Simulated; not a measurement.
# TiNCl (Pmmn): a series of runs, part 2 of 2

The steps go on from the part before.

### 4 Band structure, PBEsol

input.yaml reads:

```yaml
crystal:
  lattice:
    - [3.258, 0.0, 0.0]
    - [0.0, 3.937, 0.0]
    - [0.0, 0.0, 7.803]
  atoms:
    - { symbol: Ti, position: [0.5, 0.0, 0.9] }
    - { symbol: Ti, position: [0.0, 0.5, 0.1] }
    - { symbol: Cl, position: [0.0, 0.0, 0.67] }
    - { symbol: Cl, position: [0.5, 0.5, 0.33] }
    - { symbol: "N", position: [0.0, 0.0, 0.05] }
    - { symbol: "N", position: [0.5, 0.5, 0.95] }
hamiltonian:
  xc: pbesol
  pseudopotentials: { kind: paw }
kpoints:
  mp_grid: { grid: [8, 7, 4] }
  band_path:
    path:
      - [[0.0, 0.0, 0.0], [0.5, 0.0, 0.0], [0.5, 0.5, 0.0], [0.0, 0.5, 0.0], [0.0, 0.0, 0.0], [0.0, 0.0, 0.5], [0.5, 0.0, 0.5], [0.5, 0.5, 0.5], [0.0, 0.5, 0.5], [0.0, 0.0, 0.5]]
      - [[0.0, 0.5, 0.0], [0.0, 0.5, 0.5]]
      - [[0.5, 0.0, 0.5], [0.5, 0.0, 0.0]]
      - [[0.5, 0.5, 0.0], [0.5, 0.5, 0.5]]
    npoints: 14
scf:
  occupations: { method: fermi_dirac, width: 0.05 }
  n_extra_bands: 15
output:
  forces: true
  stress: true
  eigenvalues: true
  fatbands: false
```

Potentials or basis: built-in PAW.

Run with:

```
dft run input.yaml --threads 2 --pin off --max-ram 5632MiB --backend cpu --events-out ev --progress --plain --runs-dir out
```

Output:

```text
Warning: RAYON_NUM_THREADS=2 ignored (pool sized by the plan → 2); use --threads N
scf.n_extra_bands = 15 over 24 filled bands (N_el = 48.0): the run solves 39 bands
Engine: dft, x86_64-unknown-linux-gnu
Pseudopotentials: kind: paw
Pseudopotential: Ti, paw, valence charge 12, recommended cutoff 420 eV (normal), Ti.paw
Pseudopotential: Cl, paw, valence charge 7, recommended cutoff 420 eV (normal), Cl.paw
Pseudopotential: N, paw, valence charge 5, recommended cutoff 420 eV (normal), N.paw
Functional definition: PBEsol
  exchange = pbesol_x
  correlation = pbesol_c
Crystal: 6 atoms, lattice volume = 100.087 Å³
Basis set: ecut = 420 eV, 1977 PW (Γ), exchange–correlation on 48×54×108 points (8 copies of the dense FFT grid, shifted against one another)
Bands: 39, of which v1, the nominal top of the filled ones, is band 24 counted from 1 (23 counted from 0)
Symmetry: 8 space group operations
Space group: Pmmn (ITA 59), of the structure as read, at distance tolerance 4.6e-5 Å
k-points: 60 of 224
[... 44 lines left out ...]
  E_core_change = 0.491830  (= ΣΔE_core)
  E_smearing   = -0.000085  (= −TS)
  E_closure    = -0.000000  (closes the sum)
  Σ components = -7836.145802   (vs F -7836.145802, Δ=0.00e0)
--- Forces (eV/Å), atoms counted from 1 ---
  atom   1  Ti    -0.00000000     0.00000000     0.67542439
  atom   2  Ti     0.00000000     0.00000000    -0.67542439
  atom   3  Cl    -0.00000000     0.00000000    -0.13400808
  atom   4  Cl     0.00000000     0.00000000     0.13400808
  atom   5  N     -0.00000000     0.00000000    -0.17595747
  atom   6  N      0.00000000     0.00000000     0.17595747
  max |Σ_I F_I| component: 1.11e-16 eV/Å
--- Stress (GPa, compression-positive) ---
       -2.344728       0.000000      -0.000000
        0.000000      -2.435395      -0.000000
       -0.000000      -0.000000      -0.124565
  P = ⅓ Tr σ = -1.6349 GPa (-16.349 kbar)
--- Band table (eV; the first three rows and the last of 60) ---
  k-point 0: bands = ["-50.4952", "-50.4247", "-26.9672", "-26.9363", "-26.8205", "-26.8148", "-26.6908", "-26.6733", "-8.8844", "-8.3119", "-7.6066", "-6.5827", "1.5495", "2.1324", "2.1779", "2.5608", "3.5440", "3.8817", "3.8877", "4.1686", "4.5346", "4.8093", "5.7047", "6.5793", "7.1416", "8.2402", "8.7291", "8.7421", "8.8425", "9.4576", "10.8905", "11.0405", "11.1157", "11.5156", "12.8267", "13.6964", "15.6635", "15.8091", "17.3902"]
  k-point 1: bands = ["-50.4952", "-50.4247", "-26.9672", "-26.9363", "-26.8205", "-26.8148", "-26.6908", "-26.6733", "-8.8309", "-8.4166", "-7.5502", "-6.5845", "1.3691", "2.1326", "2.4619", "2.5656", "3.5093", "3.8525", "3.9195", "4.2111", "4.6060", "4.6099", "5.6501", "6.5791", "7.1417", "8.2345", "8.6774", "8.7351", "8.8423", "9.5044", "10.9961", "11.0901", "11.1488", "11.4793", "13.0234", "13.6807", "15.3261", "16.0480", "16.7532"]
  k-point 2: bands = ["-50.4952", "-50.4247", "-26.9672", "-26.9363", "-26.8205", "-26.8148", "-26.6908", "-26.6733", "-8.7394", "-8.5513", "-7.5018", "-6.5863", "1.2506", "2.1329", "2.5707", "2.7001", "3.4772", "3.8242", "4.0444", "4.2469", "4.3010", "4.6893", "5.5888", "6.5791", "7.1417", "8.2288", "8.6306", "8.7315", "8.8422", "9.5463", "11.0935", "11.1520", "11.1775", "11.4308", "13.3824", "13.5446", "15.1503", "15.9288", "16.5277"]
  k-point 59: bands = ["-50.4462", "-50.4462", "-27.0480", "-27.0480", "-26.8578", "-26.8578", "-26.7119", "-26.7119", "-7.9100", "-7.9100", "-6.4015", "-6.4015", "0.9947", "0.9947", "2.0990", "2.0990", "3.0414", "3.0414", "3.3065", "3.3065", "4.1579", "4.1579", "4.5803", "4.5803", "8.5452", "8.5452", "8.6481", "8.6481", "9.4727", "9.4727", "10.6964", "10.6964", "12.5044", "12.5044", "14.3633", "14.3633", "15.5557", "15.5557", "17.3524"]
```

bands.tsv:

```text
[... 198 lines left out ...]
8.659399	-57.306539	-57.306539	-33.910821	-33.910821	-33.718749	-33.718749	-33.570768	-33.570768	-14.766366	-14.766366	-13.225608	-13.225608	-5.926862	-5.926862	-4.759561	-4.759561	-3.766694	-3.766694	-3.572314	-3.572314	-2.736195	-2.736195	-2.387023	-2.387023	1.706195	1.706195	1.822764	1.822764	2.660140	2.660140	3.844023	3.844023	5.696285	5.696285	7.427736	7.427736	8.684911	8.684911	10.743971
```

It took 35 s on 2 threads of Intel Xeon at 2.50GHz (Skylake/Cascade Lake), shared host; peak memory 0.58 GiB.

Results:

- Free energy: -7836.1458 eV
- Pressure: -1.6 GPa
- Largest force: 0.675 eV/Å
- Band gap on the k mesh: 0.56 eV, direct
- Band gap along the path: 0.56 eV, direct

Forces on the atoms (eV/Å):
```
Ti   0.000  0.000  0.675
Ti   0.000  0.000 -0.675
Cl   0.000  0.000 -0.134
Cl   0.000  0.000  0.134
N    0.000  0.000 -0.176
N    0.000  0.000  0.176
```

Levels at the corners of the path, in eV from the valence-band top:
| point | band 20 | band 21 | band 22 | band 23 | band 24 | band 25 | band 26 | band 27 | band 28 | band 29 |
| --- | --- | --- | --- | --- | --- | --- | --- | --- | --- | --- |
| Γ | -2.41 | -2.04 | -1.77 | -0.87 | 0.00 | 0.56 | 1.66 | 2.15 | 2.16 | 2.26 |
| X | -3.01 | -1.83 | -1.83 | -1.26 | -1.26 | 1.97 | 1.97 | 2.06 | 2.06 | 2.30 |
| S | -3.19 | -2.40 | -2.40 | -2.27 | -2.27 | 1.96 | 1.96 | 2.14 | 2.14 | 3.01 |
| Y | -2.96 | -2.19 | -2.19 | -1.83 | -1.83 | 1.39 | 1.39 | 2.27 | 2.27 | 3.13 |
| Γ | -2.41 | -2.04 | -1.77 | -0.87 | 0.00 | 0.56 | 1.66 | 2.15 | 2.16 | 2.26 |
| Z | -2.33 | -2.28 | -1.89 | -0.99 | 0.00 | 0.56 | 1.65 | 2.05 | 2.15 | 2.26 |
| U | -3.14 | -1.83 | -1.83 | -1.28 | -1.28 | 1.93 | 1.93 | 2.05 | 2.05 | 2.31 |
| R | -3.29 | -2.46 | -2.46 | -2.11 | -2.11 | 1.99 | 1.99 | 2.10 | 2.10 | 2.94 |
| T | -3.81 | -1.83 | -1.83 | -1.56 | -1.56 | 1.39 | 1.39 | 2.26 | 2.26 | 3.03 |
| Z | -2.33 | -2.28 | -1.89 | -0.99 | 0.00 | 0.56 | 1.65 | 2.05 | 2.15 | 2.26 |
| Y | -2.96 | -2.19 | -2.19 | -1.83 | -1.83 | 1.39 | 1.39 | 2.27 | 2.27 | 3.13 |
| T | -3.81 | -1.83 | -1.83 | -1.56 | -1.56 | 1.39 | 1.39 | 2.26 | 2.26 | 3.03 |
| U | -3.14 | -1.83 | -1.83 | -1.28 | -1.28 | 1.93 | 1.93 | 2.05 | 2.05 | 2.31 |
| X | -3.01 | -1.83 | -1.83 | -1.26 | -1.26 | 1.97 | 1.97 | 2.06 | 2.06 | 2.30 |
| S | -3.19 | -2.40 | -2.40 | -2.27 | -2.27 | 1.96 | 1.96 | 2.14 | 2.14 | 3.01 |
| R | -3.29 | -2.46 | -2.46 | -2.11 | -2.11 | 1.99 | 1.99 | 2.10 | 2.10 | 2.94 |

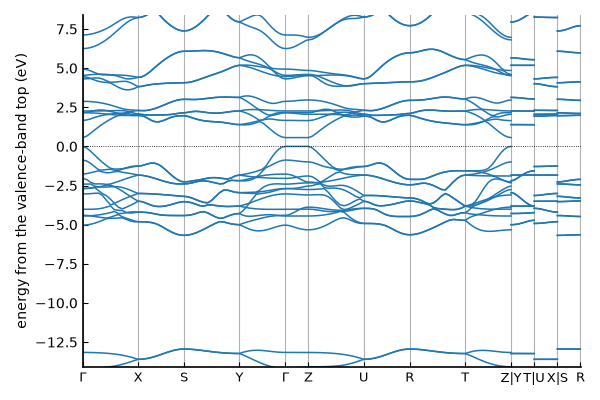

Bands along the path. Deeper bands lie below the picture.

### 5 The runs side by side

```csv
level,gap on the mesh (eV),pressure (GPa),largest force (eV/Å)
LDA,0.53,-5.1,0.80
PBE,0.61,2.4,0.52
PBEsol,0.56,-1.6,0.68
```

Alike in all rows: task band structure; potentials or basis built-in PAW; no spin polarisation; cell as given; k mesh 8 × 7 × 4; cutoff (eV) 420; smearing fermi-dirac 0.05 eV.

On the cell as given the gap runs from 0.53 eV (LDA) to 0.61 eV (PBE). The pressure there spans -5.1 GPa (LDA) to 2.4 GPa (PBE); a positive pressure means that this level wants a larger cell, a negative one a smaller.

Total energies depend on the potentials used, so only differences within one code and one set of settings carry meaning.
